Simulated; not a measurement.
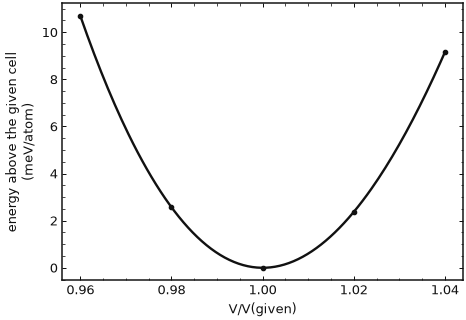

The figure shows the energy above the given cell against V/V(given) for CdO, space group Fm-3m (No. 225).

Structure:
```xyz
2
Lattice="0.0000 2.3437 2.3437 2.3437 0.0000 2.3437 2.3437 2.3437 0.0000" Properties=species:S:1:pos:R:3 pbc="T T T"
Cd    0.0000    0.0000    0.0000
O     2.3437    2.3437    2.3437
```

Method: plane-wave density functional theory, PAW datasets, Gaussian smearing 0.05 eV: equation of state, the given zero-pressure cell scaled in volume with shape and atoms relaxed (as far as symmetry leaves them free). Level: r2SCAN with rVV10, no spin polarisation. The state reached is without moments.

- exact exchange fraction: 0
- fraction rule: fixed
- exchange screening: 0 1/Å
- wave cutoff: 500 eV
- k mesh: 8×8×8

V(given) is 12.87 Å³/atom.

From this curve and the settings, what does the calculation give for the pressure at the same points?

The pressure falls from 6.94 GPa at V/V(given) 0.96 to −5.48 GPa at 1.04, and changes sign near 1.00.

```tsv
V/V(given)	pressure (GPa)
0.96	6.94
0.98	3.28
1.00	0.01
1.02	-2.89
1.04	-5.48
```

Note: a gap on the mesh alone may be smaller or close between its points.

Cost: 5 of the runs behind this (inputs of 2 atoms) took 1.1 to 1.2 s of wall time each (median 1.1 s), on 4 threads of Arm Neoverse V1. Launch command: `dft run input.yaml --threads 4 --pin off --max-ram 8192MiB --backend cpu --events-out ev --progress --plain --runs-dir out`. The hosts were shared with other jobs. The program was a development build.
